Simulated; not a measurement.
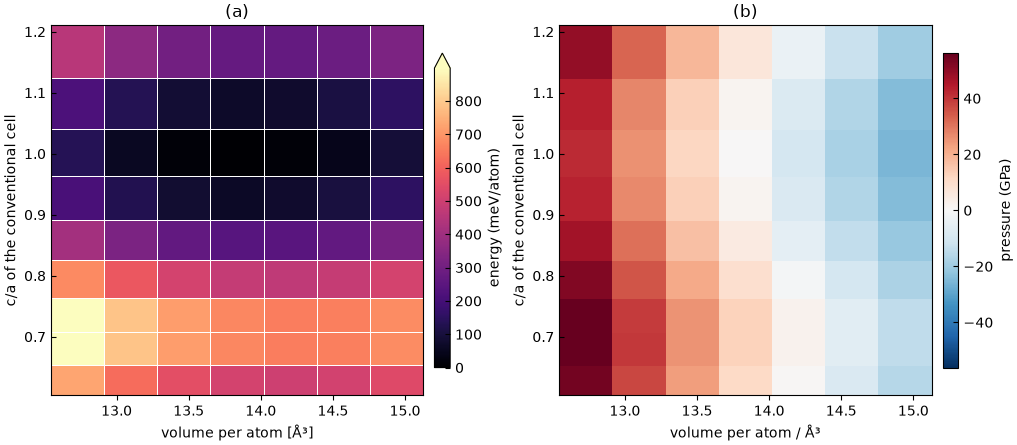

Ir (Fm-3m, No. 225; 1 atom in the cell). 
- The energy is mapped over volume and the cell's shape.
- Coordinates scanned: (1) volume per atom; (2) c/a of the conventional cell.
- Nothing is relaxed (symmetry fixes all fractional coordinates).
- The grid has 7 × 9 points.
- Points are written as (first, second).
- Energies are in meV/atom, from the lowest grid point.
- These are results of an electronic-structure code, DFT LDA, scalar-relativistic, plane waves, PAW, not measurements. Settings: cutoff 420 eV, k-mesh 22×22×22, gaussian smearing 0.15 eV, no spin polarisation.

Panel (a) is the energy; panel (b) is the computed pressure, in GPa.

Drawn: one coloured cell a grid point, one colour for all values above the top of the scale.

Question: How does the pressure vary over the map, and what is it at the lowest grid point?

Answer: It runs from −26 GPa at (14.942 Å³, 1.000) [fcc] to 56 GPa at (12.729 Å³, 0.680). At the lowest grid point, (13.835 Å³, 1.000) [fcc], it is 0 GPa. The pressure is minus the slope of the energy with volume, so it vanishes at the true minimum, which need not be a grid point.

| c/a of the conventional cell ↓, volume per atom → | 12.729 | 13.098 | 13.466 | 13.835 | 14.204 | 14.573 | 14.942 |
| --- | --- | --- | --- | --- | --- | --- | --- |
| 1.167 | 49 | 33 | 19 | 7 | −4 | −12 | −20 |
| 1.080 | 44 | 27 | 14 | 2 | −8 | −17 | −24 |
| 1.000 | 42 | 26 | 12 | 0 | −10 | −18 | −26 |
| 0.926 | 43 | 27 | 13 | 2 | −9 | −17 | −24 |
| 0.857 | 47 | 31 | 17 | 5 | −5 | −14 | −21 |
| 0.793 | 52 | 35 | 21 | 9 | −1 | −10 | −18 |
| 0.734 | 56 | 39 | 25 | 13 | 2 | −7 | −14 |
| 0.680 | 56 | 40 | 25 | 13 | 2 | −7 | −14 |
| 0.629 | 54 | 38 | 23 | 11 | 1 | −8 | −16 |

Time and hardware: the run behind this needed 7.5 min (wall time) on one thread of AMD EPYC 7R43 (Zen 3). The command was `dft run input.yaml --threads 1 --pin off --max-ram 2048MiB --backend cpu --events-out ev --progress --plain --runs-dir out`. The host was shared, and the program was a development build.
